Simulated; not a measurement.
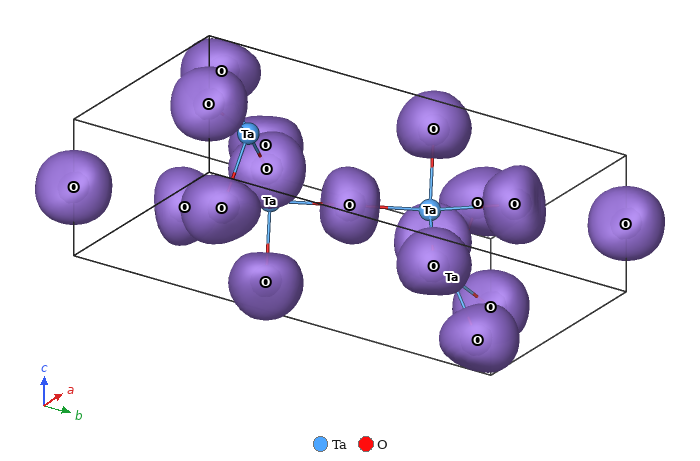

*Ta2O5. Isosurface of the ELF at 0.7 (purple), seen at an oblique angle. Only the valence region is drawn (cores and ρ < 0.01 e/Å³ removed). Sticks mark near contacts.*

Space group Pbam; a cell that goes back to a database of computed crystals (as listed there, or changed since), not necessarily the ambient phase; started from the database structure prototype, which need not be the ambient phase.

The calculation used DFT, PBEsol, plane waves, PAW.

In a PAW calculation such maps are meaningful between the atoms, not at the nuclei.

> What do the ELF domains correspond to?

At this value the surface marks out ten regions wrapped around O (the valence shell of each), counted in one cell of 14 atoms. Any copies at cell faces, edges or corners count once. Profiles from the grid: Ta–O (1.81 Å): the ELF peaks at about 0.80 in the valence shell of O, 0.5 Å from its nucleus, and drops to about 0.30 between the two atoms: no localised pair shows between them. Ta–O (1.91 Å): the ELF peaks at about 0.80 in the valence shell of O, 0.6 Å from its nucleus, and drops to about 0.25 between the two atoms (no shared electron pair shows on this line).

Run time: the PBEsol relaxation behind this (14 atoms in its input) took 35 s of wall time on one NVIDIA H100 GPU, with 2 threads of AMD EPYC 7R13 (Zen 3). The host was shared with other jobs. The program was a development build.
